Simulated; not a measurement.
**Cu₃Pd: band-structure calculation**

System: Cu₃Pd (P4/mmm, 4 atoms in the cell).
Method: DFT, PBE, PAW with the program's default frozen-core files, scalar-relativistic, no spin polarisation.

The structure derives from an entry of the Crystallography Open Database. It belongs to a series of runs on one base structure; here: PAW files in place of LAPW. Figures and captions count atoms from 1; the log counts them from 0 in places.

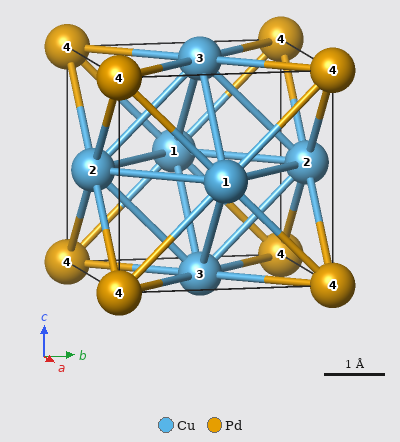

**Figure 1.** The structure (ball-and-stick view of the cell of the calculation, seen slightly off an axis; atoms are numbered from 1 in the order of the input). An atom can appear more than once, as a periodic image. Near neighbours in the periodic cell (some may lie outside the picture): Cu has 8 Cu at 2.60 to 2.61 Å and 4 Pd at 2.60 to 2.61 Å; Pd has 12 Cu at 2.60 to 2.61 Å.

### Results in brief

- outcome: converged
- space group (tolerance 0.01 Å): P4/mmm (123)
- electrons treated: 75
- free energy: −26848.7487 eV
- Fermi energy: 17.601 eV
- pressure: 4.71 GPa
- field gradient V_zz (10²¹ V/m²): Cu 2.56, Cu 2.56, Cu 2.50, Pd −0.0365
- electronic character: metal
- largest force (length of the vector): under 0.001 eV/Å
- hardware: 1 thread of Arm Neoverse V2, 24 GiB of memory available, shared host
- wall time: 46 s
- peak memory: 0.52 GiB

The program warns: the field gradients leave out spin–orbit coupling.

### Input file
```yaml
crystal:
  lattice:
    - [3.697, 0.0, 0.0]
    - [0.0, 3.697, 0.0]
    - [0.0, 0.0, 3.659]
  atoms:
    - { symbol: Cu, position: [0.0, 0.5, 0.5] }
    - { symbol: Cu, position: [0.5, 0.0, 0.5] }
    - { symbol: Cu, position: [0.5, 0.5, 0.0] }
    - { symbol: Pd, position: [0.0, 0.0, 0.0] }
kpoints:
  mp_grid: { grid: [11, 11, 11] }
  band_path:
    path:
      - [0.0, 0.0, 0.0]
      - [0.0, 0.5, 0.0]
      - [0.5, 0.5, 0.0]
      - [0.0, 0.0, 0.0]
      - [0.0, 0.0, 0.5]
      - [0.0, 0.5, 0.5]
      - [0.5, 0.5, 0.5]
      - [0.0, 0.0, 0.5]
      - [0.0, 0.5, 0.0]
    npoints: 14
scf:
  occupations: { method: fermi_dirac, width: 0.05 }
hamiltonian:
  xc: pbe
  pseudopotentials: { kind: paw }
output:
  forces: true
  stress: true
  eigenvalues: true
  efg: { contact_densities: true }
  populations: true
  bader: true
  dos: { projected: true, de: 0.2, e_range: [-14, 8] }
  write_density: true
  write_potential: true
  elf: true
  volumetric_format: npy
```

Launch command:
```bash
dft run input.yaml --threads 1 --pin off --max-ram 4096MiB --backend cpu --events-out ev --progress --plain --runs-dir out
```

### Output
```
Pd: output.efg is read without spin–orbit coupling, which moves field gradients at and beside such atoms by some per cent and up to a factor of two; PAW files take it under magnetization.noncollinear and magnetization.spin_orbit
Engine: dft, aarch64-unknown-linux-gnu
Pseudopotentials: kind: paw
Pseudopotential: Cu, paw, valence charge 19, recommended cutoff 420 eV (normal), Cu.paw
Pseudopotential: Pd, paw, valence charge 18, recommended cutoff 420 eV (normal), Pd.paw
Functional definition: PBE
  parameter kappa = 0.804
  parameter beta = 0.06672455060314922
  exchange = pbe_x(kappa = kappa, mu = beta*pi^2/3)
  correlation = pbe_c(beta = beta)
Crystal: 4 atoms, lattice volume = 50.011 Å³
Basis set: ecut = 420 eV, 981 PW (Γ), exchange–correlation on 50×50×50 points (8 copies of the dense FFT grid, shifted against one another)
Bands: 45, of which v1, the nominal top of the filled ones, is band 38 counted from 1 (37 counted from 0)
Symmetry: 16 space group operations
Space group: P4/mmm (ITA 123), of the structure as read, at distance tolerance 3.7e-5 Å
k-points: 126 of 1331
Non-local potential: Cu, projectors of the file, l = 0: 3, l = 1: 2, l = 2: 3, l = 3: 1
Non-local potential: Pd, projectors of the file, l = 0: 2, l = 1: 2, l = 2: 2, l = 3: 1
PAW form: soft (Blöchl's): semilocal exchange-correlation on the pseudo side does not see the compensation charge
PAW one-centre angular grid: Cu, 590 points (default); XC on 64 Gauss nodes
PAW one-centre angular grid: Pd, 590 points (default); XC on 64 Gauss nodes
Initial density: superposition of atomic densities (neutral atoms: chi_scale 0, normalization atom), corrected by the library's trained network
Initial wavefunctions: pseudopotential atomic-orbital guess
Functional: x = pbe(κ = 0.804, μ = 0.2195149727645171), c = pbe(β = 0.06672455060314922)
SCF iter   1: F=—  HF=-26848.750122 eV  |F-HF|=—  |Δ(HF+E_count)|=         —  Δρ=3.47e-3  dr2=6.51e-3  ethr=1.77e-3  ⟨swp⟩=6.2  Hψ=21368  notcnv=0  defer=6
preconditioner: auto → Kerker (q_TF=auto, 2.919 Å⁻¹)  [metal: Δε(μ)=0.053 eV  Ē_g=9.798 eV  σ=0.050 eV  W_gap=0.26  n_scr=18 (ndim 8)  ℏωp=34.4 eV  f_vac=0.000  D(μ)=1.45/eV (n_scr^D=6)]
SCF iter   2: F=—  HF=-26848.748861 eV  |F-HF|=—  |Δ(HF+E_count)|=   1.26e-3  Δρ=1.60e-3  dr2=1.54e-3  ethr=8.68e-6  ⟨swp⟩=2.0  Hψ=7355  notcnv=0  defer=50
SCF iter   3: F=—  HF=-26848.748691 eV  |F-HF|=—  |Δ(HF+E_count)|=   1.70e-4  Δρ=4.72e-4  dr2=8.81e-5  ethr=2.05e-6  ⟨swp⟩=1.4  Hψ=5778  notcnv=0  defer=50
SCF iter   4: F=—  HF=-26848.748678 eV  |F-HF|=—  |Δ(HF+E_count)|=   1.32e-5  Δρ=2.08e-4  dr2=2.27e-5  ethr=1.17e-7  ⟨swp⟩=2.0  Hψ=7842  notcnv=0  defer=50
SCF iter   5: F=—  HF=-26848.748674 eV  |F-HF|=—  |Δ(HF+E_count)|=   3.42e-6  Δρ=4.94e-5  dr2=8.88e-7  ethr=3.03e-8  ⟨swp⟩=2.7  Hψ=9000  notcnv=0  defer=50
SCF iter   6: F=-26848.748674 eV  HF=-26848.748674 eV  |F-HF|=8.04e-8  |Δ(HF+E_count)|=   1.55e-8  Δρ=1.34e-5  dr2=9.76e-8  ethr=1.33e-10  ⟨swp⟩=10.8  Hψ=39265  notcnv=0
SCF 1 converged in 6 iterations: F = -26848.748674 eV  dr2 = 9.76e-8
  greatest PAW one-centre occupation: 1.000 electrons in one spin orbital (limit 2), on the Cu atom at site 1 (counted from 0), in its partial waves of l = 0
```

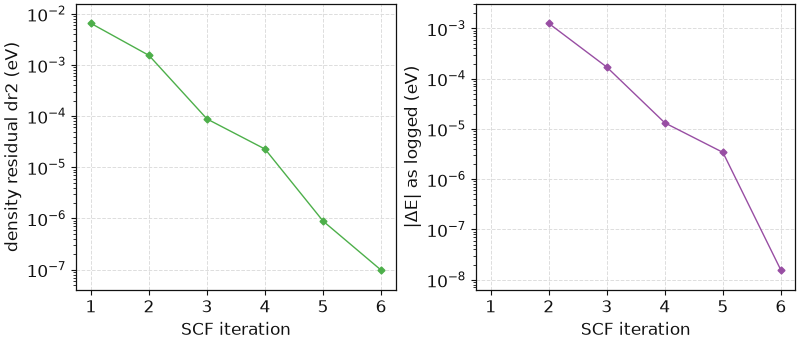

**Figure 2.** Convergence of the self-consistent field: density residual dr2 and size of the energy change against the SCF iteration. The residual falls at every step.

```
NSCF: frozen V_eff on 113 k-points
SCF converged after 6 iterations
Free energy (F): -26848.748674 eV
Harris-Foulkes:  -26848.748674 eV  (|F-HF|=8.04e-8)
Internal energy: -26848.736047 eV  (E = F + TS)
E sigma→0 (E₀):  -26848.742361 eV
Entropy (-TS):   -0.012627 eV (-3.157 meV/atom)
Fermi energy:    17.600566 eV
--- Per-component energies (eV) ---
  E_band       = -1188.454631
  E_kinetic    = 1415.516107
  E_local      = -13999.105871  (includes V_loc(G=0)·N_el)
  E_nonlocal   = 1390.329050
  E_hartree    = 6127.491450
  E_xc         = -437.756579
  E_vxc        = -558.910607  (∫ρ·V_xc dr)
  E_paw        = -8742.323612  (= ΣΔE_a)
  E_vpaw       = -1691.290079  (= ΣTr[D̂ρ^β])
  E_aug_tail   = 0.001029  (compensation charges beyond the density's cutoff)
  E_ewald      = -12602.887620
  E_smearing   = -0.012627  (= −TS)
  E_closure    = -0.000000  (closes the sum)
  Σ components = -26848.748674   (vs F -26848.748674, Δ=0.00e0)
--- Forces (eV/Å), atoms counted from 1 ---
  atom   1  Cu     0.00000000     0.00000000     0.00000000
  atom   2  Cu     0.00000000     0.00000000     0.00000000
  atom   3  Cu    -0.00000000    -0.00000000     0.00000000
  atom   4  Pd     0.00000000     0.00000000     0.00000000
  max |Σ_I F_I| component: 1.14e-28 eV/Å
--- Stress (GPa, compression-positive) ---
        4.507448       0.000000       0.000000
        0.000000       4.507448       0.000000
        0.000000       0.000000       5.112375
  P = ⅓ Tr σ = 4.7091 GPa (47.091 kbar)
--- PAW observables at the nuclei: V_zz in 10²¹ V/m², potentials from the cell's mean, atoms counted from 1 ---
  atom   1  Cu V_zz =    +2.559832   η = 0.0188   by run symmetry: allowed
            electrostatic potential = -3763.604667 V   contact ρ = 147560.532284 e/Å³
  atom   2  Cu V_zz =    +2.559832   η = 0.0188   by run symmetry: allowed
            electrostatic potential = -3763.604667 V   contact ρ = 147560.532284 e/Å³
  atom   3  Cu V_zz =    +2.497970   η = 0.0000   by run symmetry: allowed
            electrostatic potential = -3763.589409 V   contact ρ = 147560.387849 e/Å³
  atom   4  Pd V_zz =    -0.036468   η = 0.0000   by run symmetry: allowed
            electrostatic potential = -7252.147262 V   contact ρ = 865659.677856 e/Å³
--- Band table (eV; the first three rows and the last of 126) ---
  k-point 0: bands = ["-94.5652", "-94.5509", "-94.5463", "-66.6018", "-51.9795", "-51.9707", "-51.9707", "-51.9181", "-51.9181", "-51.9110", "-51.9046", "-51.9037", "-51.9037", "-32.3402", "-32.3402", "-32.3388", "8.9373", "12.4467", "12.4520", "13.1930", "13.1986", "13.1986", "13.3142", "14.9140", "14.9140", "14.9701", "15.8042", "15.8516", "16.3118", "16.4258", "16.4434", "16.4434", "16.7711", "16.7804", "17.1729", "17.2207", "17.2207", "19.6073", "19.6073", "19.8212", "25.8364", "25.8623", "26.1124", "29.6743", "29.6743"]
  k-point 1: bands = ["-94.5651", "-94.5510", "-94.5463", "-66.6018", "-51.9786", "-51.9700", "-51.9700", "-51.9187", "-51.9187", "-51.9110", "-51.9055", "-51.9038", "-51.9038", "-32.3402", "-32.3402", "-32.3395", "9.0397", "12.4955", "12.4960", "13.2232", "13.2323", "13.2323", "13.3445", "14.9355", "14.9401", "14.9401", "15.8149", "15.8232", "16.2858", "16.3336", "16.3336", "16.4259", "16.7278", "16.7391", "17.0286", "17.0286", "17.1707", "19.2895", "19.9429", "19.9429", "25.8455", "25.8528", "26.8235", "29.5464", "29.6084"]
  k-point 2: bands = ["-94.5647", "-94.5514", "-94.5463", "-66.6017", "-51.9761", "-51.9681", "-51.9681", "-51.9202", "-51.9202", "-51.9111", "-51.9081", "-51.9041", "-51.9041", "-32.3414", "-32.3402", "-32.3402", "9.3428", "12.5982", "12.6356", "13.3110", "13.3335", "13.3335", "13.4350", "14.8358", "15.0180", "15.0180", "15.7418", "15.8451", "15.9973", "15.9973", "16.2045", "16.4261", "16.5665", "16.6553", "16.6920", "16.6920", "17.1651", "18.1689", "20.7269", "20.7269", "25.7970", "25.9008", "28.4968", "29.0107", "29.0677"]
  k-point 125: bands = ["-94.5632", "-94.5497", "-94.5496", "-66.6012", "-52.0052", "-51.9468", "-51.9468", "-51.9368", "-51.9357", "-51.9294", "-51.8961", "-51.8960", "-51.8904", "-32.3455", "-32.3454", "-32.3450", "12.3096", "12.3515", "12.3552", "13.3574", "14.6694", "14.7396", "14.8460", "14.8832", "14.9182", "14.9456", "14.9842", "15.0066", "16.1464", "16.1555", "16.1563", "16.3153", "16.6384", "16.6629", "16.7392", "16.7521", "16.9878", "17.4834", "17.7778", "17.7855", "22.5735", "22.6066", "22.8103", "23.5022", "36.7443"]
--- Löwdin populations: 4 sites ---
  site symbol       q [e]
     0     Cu     18.9165
     1     Cu     18.9165
     2     Cu     18.9085
     3     Pd     17.5178
  spilling = 0.009877 (of n_electrons = 75.000000)
--- Bader charges: 4 sites ---
  site symbol  charge [e]  shift [e]
     0     Cu      0.1238     0.0018
     1     Cu      0.1239     0.0018
     2     Cu      0.1231     0.0016
     3     Pd     -0.3707     0.0053
  estimated error of the sums over rays = 4.9e-4 e
```

### File bader_charges.tsv
```
# site	symbol	x_ang	y_ang	z_ang	partial_charge_e	electrons	volume_ang3	relative_density_drop	shared_charge_e	partial_wave_shift_e
# quadrature_error_electrons = 4.9e-4
0	Cu	0.0000	1.8485	1.8295	0.12383	28.87617	11.44	-	0.12383	0.00183
1	Cu	1.8485	0.0000	1.8295	0.12385	28.87615	11.44	-	0.12385	0.00183
2	Cu	1.8485	1.8485	0.0000	0.12306	28.87694	11.47	-	0.12306	0.00159
3	Pd	0.0000	0.0000	0.0000	-0.37075	46.37075	15.65	-	-0.37075	0.00525
```

### File populations.tsv
```
# site	symbol	l	j	q
# orbitals = lowdin
# n_electrons = 75.000000
# spilling = 0.009877
0	Cu	0_3S	-	1.996889
0	Cu	0_4S	-	1.113753
0	Cu	1_3P	-	5.999224
0	Cu	2_3D	-	9.806603
1	Cu	0_3S	-	1.996889
1	Cu	0_4S	-	1.113753
1	Cu	1_3P	-	5.999224
1	Cu	2_3D	-	9.806603
2	Cu	0_3S	-	1.996853
2	Cu	0_4S	-	1.106116
2	Cu	1_3P	-	5.999217
2	Cu	2_3D	-	9.806318
3	Pd	0_4S	-	1.997508
3	Pd	1_4P	-	5.997243
3	Pd	2_4D	-	9.523049
```

### File rho_z.tsv
```
# z_ang	rho[e/angstrom^3]
# format = dft-planar-average/11
# lattice	3.697000000	0.000000000	0.000000000
# lattice	0.000000000	3.697000000	0.000000000
# lattice	0.000000000	0.000000000	3.659000000
# sites	4
# site	29	0.000000000	1.848500000	1.829500000
# site	29	1.848500000	0.000000000	1.829500000
# site	29	1.848500000	1.848500000	0.000000000
# site	46	0.000000000	0.000000000	0.000000000
0.000000	3.202390e0
0.146360	2.823494e0
0.292720	2.010805e0
0.439080	1.257413e0
0.585440	7.452631e-1
0.731800	4.609447e-1
0.878160	3.442430e-1
1.024520	3.380379e-1
1.170880	4.508458e-1
1.317240	7.771878e-1
1.463600	1.502215e0
1.609960	2.684177e0
1.756320	3.750237e0
1.902680	3.750237e0
2.049040	2.684177e0
2.195400	1.502215e0
2.341760	7.771878e-1
2.488120	4.508458e-1
2.634480	3.380379e-1
2.780840	3.442430e-1
2.927200	4.609447e-1
3.073560	7.452631e-1
3.219920	1.257413e0
3.366280	2.010805e0
3.512640	2.823494e0
```

### File v_z.tsv
```
# z_ang	v_es[eV]	v_tot[eV]
# format = dft-planar-average/11
# xc	pbe
# density_cutoff_ev	1680
# datasets	Cu=:simpson_from_first_knot:soft	Pd=:simpson_from_first_knot:soft
# lattice	3.697000000	0.000000000	0.000000000
# lattice	0.000000000	3.697000000	0.000000000
# lattice	0.000000000	0.000000000	3.659000000
# sites	4
# site	29	0.000000000	1.848500000	1.829500000
# site	29	1.848500000	0.000000000	1.829500000
# site	29	1.848500000	1.848500000	0.000000000
# site	46	0.000000000	0.000000000	0.000000000
0.000000	1.969303e0	-1.239143e1
0.146360	2.674943e0	-1.150663e1
0.292720	4.660194e0	-9.026490e0
0.439080	7.552340e0	-5.430807e0
0.585440	1.084136e1	-1.343155e0
0.731800	1.381955e1	2.419024e0
0.878160	1.564001e1	4.782904e0
1.024520	1.545432e1	4.687468e0
1.170880	1.338719e1	2.283281e0
1.317240	1.035650e1	-1.318477e0
1.463600	7.397725e0	-4.912093e0
1.609960	5.256603e0	-7.631097e0
1.756320	4.175665e0	-9.063248e0
1.902680	4.175665e0	-9.063248e0
2.049040	5.256603e0	-7.631097e0
2.195400	7.397725e0	-4.912093e0
2.341760	1.035650e1	-1.318477e0
2.488120	1.338719e1	2.283281e0
2.634480	1.545432e1	4.687468e0
2.780840	1.564001e1	4.782904e0
2.927200	1.381955e1	2.419024e0
3.073560	1.084136e1	-1.343155e0
3.219920	7.552340e0	-5.430807e0
3.366280	4.660194e0	-9.026490e0
3.512640	2.674943e0	-1.150663e1
```

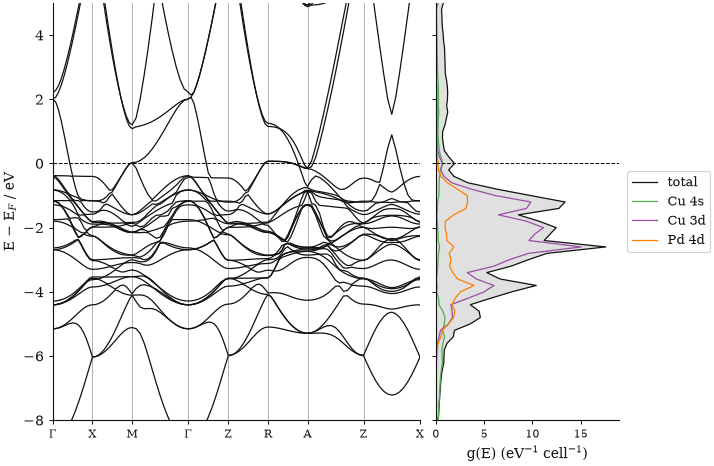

**Figure 3.** Band structure along Γ–X–M–Γ–Z–R–A–Z–X and density of states (projected on Löwdin-orthogonalised atomic shells), with energies from the Fermi level. Bands cross the Fermi level: a metal at this level of theory.

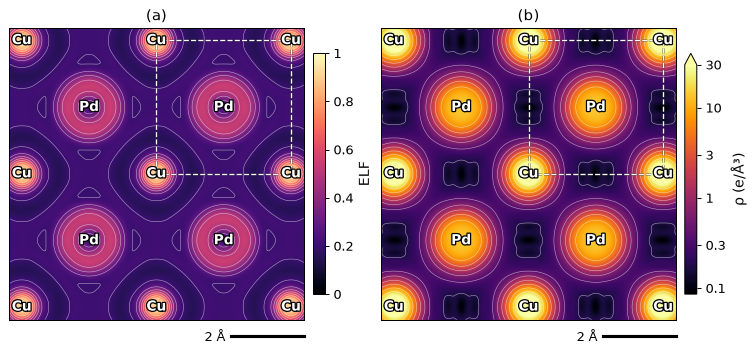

**Figure 4.** (a) ELF; (b) valence electron density on the (010) plane of the conventional cell. The section cuts through Cu and Pd sites. Cu–Pd (2.60 Å): the density is about 0.32 e/Å³ at the midpoint; the ELF is about 0.20 at the midpoint; no shared electron pair. Away from the nuclei the density in this plane falls to 0.09 e/Å³ at its lowest. The strong features right at Cu and Pd lie inside the PAW spheres (semicore, d or f shells) and say nothing about bonding. The plotted fields are those of the smooth pseudo-waves, so they aren't physical inside the PAW spheres.
